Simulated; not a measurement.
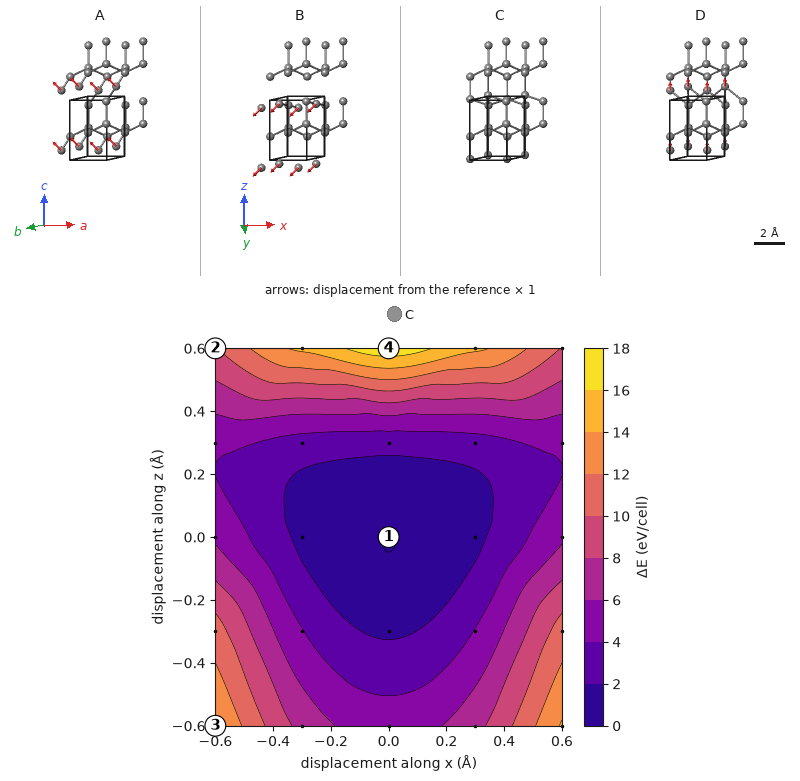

Energy scan for a crystal of C (P6_3/mmc), in which a C atom (one in each cell of 4 atoms) is moved over the plane of the Cartesian directions x and z, all else fixed. The map is interpolated between the computed points (dots). The frames are shuffled; each belongs to one numbered point. Style: ball-and-stick. Shown: the cell of the calculation, repeated 2 × 2 × 2 with one cell outlined, nearly along the normal of the scanned plane. Red arrows: displacements from the reference.

All numbers below come from DFT PBE, scalar-relativistic, plane waves, PAW. Settings: plane-wave cutoff 420 eV; k-point mesh 12 × 12 × 6; occupations methfessel paxton; smearing width 0.2 eV; no spin polarisation. Energies (free energies at the smearing named) are counted from the cell as listed in its source, which wasn't relaxed.

### Which frame belongs to which numbered point?

Point 1 is frame C, at (0.00, 0.00) and 0.00 eV/cell; 2 is frame A, at (−0.60, 0.60) and 9.91 eV/cell; 3 is frame B, at (−0.60, −0.60) and 14.21 eV/cell; 4 is frame D, at (0.00, 0.60) and 17.27 eV/cell. In pairs of (displacement along x (Å); displacement along z (Å)): the lowest computed point lies at (0.00, 0.00) (0.00 eV/cell), the highest at (0.00, 0.60) (17.27 eV/cell). The band gap on the mesh, 3.39 eV in the reference, closes at 12 of the 15 computed points.

Cost: 15 of the runs behind this (PBE single point; inputs of 4 atoms) needed 4.8 to 32 s of wall time each (median 25 s), on one thread of Intel Xeon at 2.5 GHz (Skylake/Cascade Lake). Launch command: `dft run input.yaml --threads 1 --pin off --max-ram 2560MiB --backend cpu --events-out ev --progress --plain --runs-dir out`. The hosts were shared with other jobs. The program was a development build.
